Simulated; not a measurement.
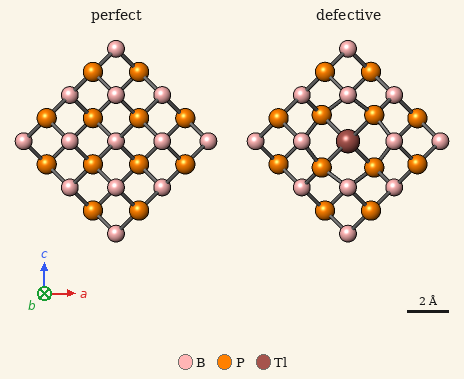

Left: perfect BP. Right: the same region with one point defect, after relaxing the atoms in a supercell of 16 sites. A ball-and-stick model of the atoms within 4.6 Å of one point, in a slice 5.0 Å thick across the line of sight, seen along the b axis.

Theory: DFT PBE, scalar-relativistic, plane waves, PAW. Set-up: plane-wave cutoff 420 eV; k-point mesh 3 × 3 × 3; occupations gaussian; smearing width 0.01 eV; no spin polarisation. The cell is small and the k-mesh coarse, so the numbers are rough. The axes drawn are those of the host's conventional cell.

Which defect is it?

Answer. A boron atom is replaced by thallium.

The charge state of the cell is 0.

How does the lattice respond?

Answer. In the host the B atom has 4 P at 1.97 Å; the Tl atom ends with 4 P at 2.24 Å. Of the host's atoms, a phosphorus atom moves furthest from its site, by 0.27 Å. Relaxing the atoms from the host's sites lowers the energy by 7.28 eV. At a tolerance of 0.02 Å the relaxed supercell has space group F-43m.

Wall time of the runs with 16 atoms in the input, where recorded: PBE single point, 1.8 s on 4 threads of Arm Neoverse N1; PBE relaxation, 4.8 s on 4 threads of Intel Xeon 6975P-C (Granite Rapids). Each time covers all that its run computed. The machines were shared, so the times are rough. The program was a development build.
